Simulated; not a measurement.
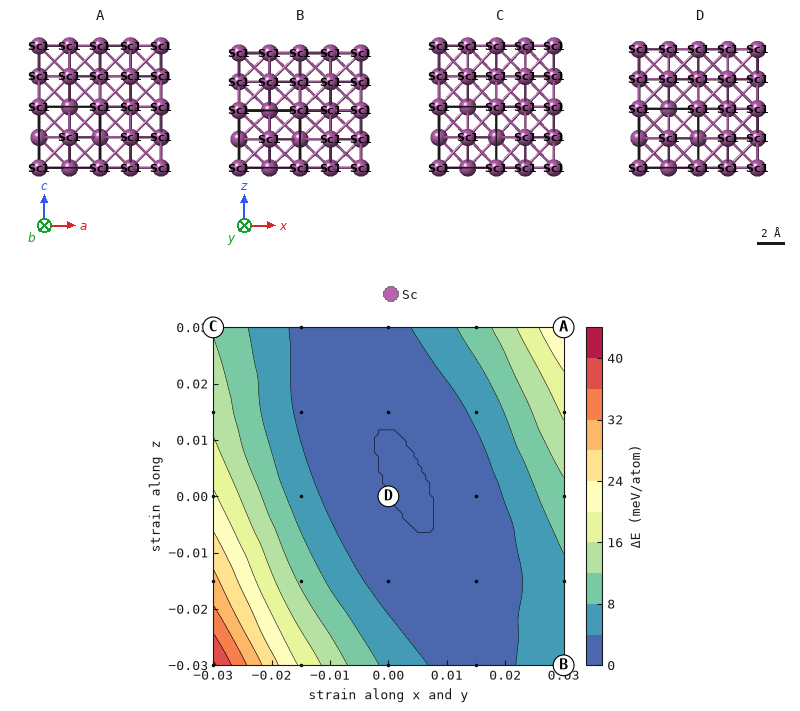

Solid Sc (Fm-3m): the cell is strained equally along x and y and separately along z, with the atoms kept at their fractional coordinates. x, y and z are the Cartesian axes of the input. The map is interpolated between the computed points (dots). The lettered frames are marked on it. The picture is a ball-and-stick view of the conventional cell (4 times the calculation's cell), repeated 2 × 1 × 2 with one cell outlined, seen along the b axis. Lengths and directions refer to the drawn axes.

Method: DFT PBEsol, scalar-relativistic, plane waves, PAW. (plane-wave cutoff 420 eV; k-point mesh 18 × 18 × 18; occupations gaussian; smearing width 0.15 eV; no spin polarisation). Energies (free energies at the smearing named) are counted from the cell as listed in its source, which wasn't relaxed.

**Where is the lowest point of the map, and what else does it tell?**

In pairs of (strain along x and y; strain along z): the lowest computed point lies at (0.000, 0.000) (0.0 meV/atom), the highest at (−0.030, −0.030) (40.7 meV/atom). The valley is tilted: raising the in-plane strain is made harder by raising the strain along z. Over the ranges scanned the energy rises more along the first axis, the in-plane strain. The pressure runs from −3.8 GPa at (0.030, 0.030) to 6.3 GPa at (−0.030, −0.030). The frames lie at A (0.030, 0.030): 24.3 meV/atom, B (0.030, −0.030): 6.1 meV/atom, C (−0.030, 0.030): 11.6 meV/atom, D (0.000, 0.000): 0.0 meV/atom.

Run times: 25 of the runs behind this (PBEsol single point) took 1.8 to 6.6 s of wall time each (median 4.2 s), on one thread of Arm Neoverse V1 or Arm Neoverse V2. Launch command: `dft run input.yaml --threads 1 --pin off --max-ram 2560MiB --backend cpu --events-out ev --progress --plain --runs-dir out`. The hosts were shared, and the program was a development build.
